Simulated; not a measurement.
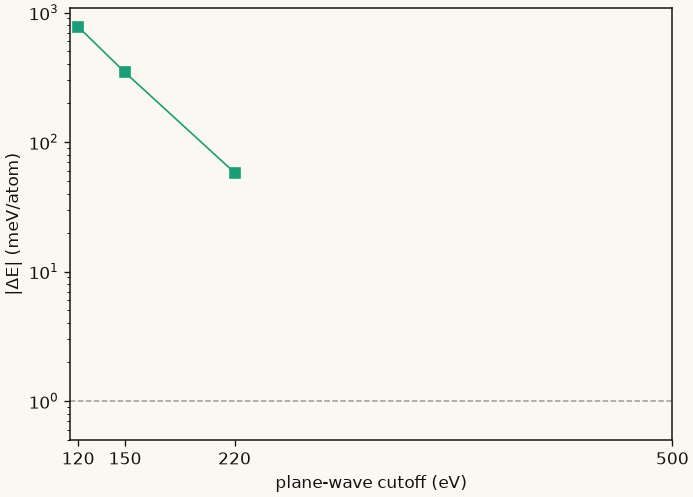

One cell, run at 4 values of the plane-wave cutoff (density cutoff scaled with it).
C (Fd-3m, 2 atoms in the cell); DFT, PBE, all-electron LAPW, scalar-relativistic; 16×16×16 k-mesh, Fermi–Dirac smearing of 0.03 eV.
ΔE is the free energy less its value at the largest setting, 500 eV.
Dashed lines or grey bands mark the tolerance: 1 meV/atom.

**From which setting is the free energy converged to 1 meV/atom?**

The free energy at the last setting but one, 220 eV, is still more than 1 meV/atom from the largest setting's value, so the scan doesn't show it converged. It is off by 780 meV/atom at 120 eV, 340 meV/atom at 150 eV and 58 meV/atom at 220 eV (always above it). The smaller bases give higher energies, which fall towards the limit as the basis grows.

Timing: 4 timed runs behind this (inputs of 2 atoms) needed 4.2 to 8.6 s of wall time each, on one thread (processor not recorded). The program was a development build.
